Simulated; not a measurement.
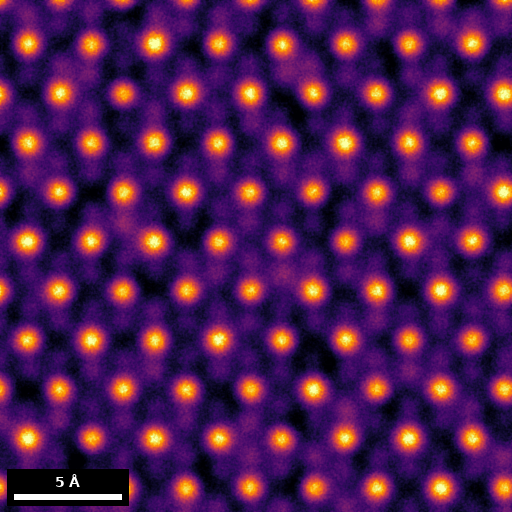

An image along [100] of one of the structures below (computed or model cells, partly hypothetical, each in its standard cell). The image is simulated as a sum over atoms of Z^1.6, blurred by a 0.99 Å probe (no channelling). The probe carries 25 % of its weight in a tail 2.5 times as wide. Shot noise and the speckle of an amorphous layer were added.

A. CuO
Space group C2/c (No. 15). a = 4.653 Å, b = 3.410 Å, c = 5.108 Å, α = 90.00°, β = 99.48°, γ = 90.00°
```csv
atom,site,symmetry,x,y,z
Cu,4c,-1,0.7500,0.7500,0.0000
O,4e,2,0.5000,0.4160,0.7500
```

B. TiO2
Space group I4_1/amd:1 (No. 141). a = 3.785 Å, b = 3.785 Å, c = 9.514 Å, α = 90.00°, β = 90.00°, γ = 90.00°
```
atom  site  symmetry       x       y       z
  Ti    4a      -4m2  0.0000  0.0000  0.0000
   O    8e      2mm.  0.0000  0.0000  0.2081
```

C. TiO
Space group Fm-3m (No. 225). a = 4.177 Å, b = 4.177 Å, c = 4.177 Å, α = 90.00°, β = 90.00°, γ = 90.00°
| atom | site | symmetry | x | y | z |
| --- | --- | --- | --- | --- | --- |
| Ti | 4a | m-3m | 0.0000 | 0.0000 | 0.0000 |
| O | 4b | m-3m | 0.5000 | 0.0000 | 0.0000 |

D. TiO2
Space group P4_2/mnm (No. 136). a = 4.603 Å, b = 4.603 Å, c = 2.966 Å, α = 90.00°, β = 90.00°, γ = 90.00°
| atom | site | symmetry | x | y | z |
| --- | --- | --- | --- | --- | --- |
| Ti | 2a | m.mm | 0.0000 | 0.0000 | 0.0000 |
| O | 4f | m.2m | 0.3045 | 0.3045 | 0.0000 |

Q: Which structure was imaged?

D, TiO2. Along [100] the projected cells are A 1.70 × 5.04 Å, 90°; B 3.78 × 5.12 Å, 112°; C 2.09 × 2.09 Å, 90°; D 2.74 × 2.74 Å, 114°. The image repeats as D does, and its brightest columns are Ti.

Structure D: the input geometry of an electronic-structure calculation (not necessarily at equilibrium).

Cost: 4 timed runs behind this (inputs of 4 to 8 atoms) took 5.3 s to 2 min of wall time each, on 2 threads (processor not recorded). The program was a development build.
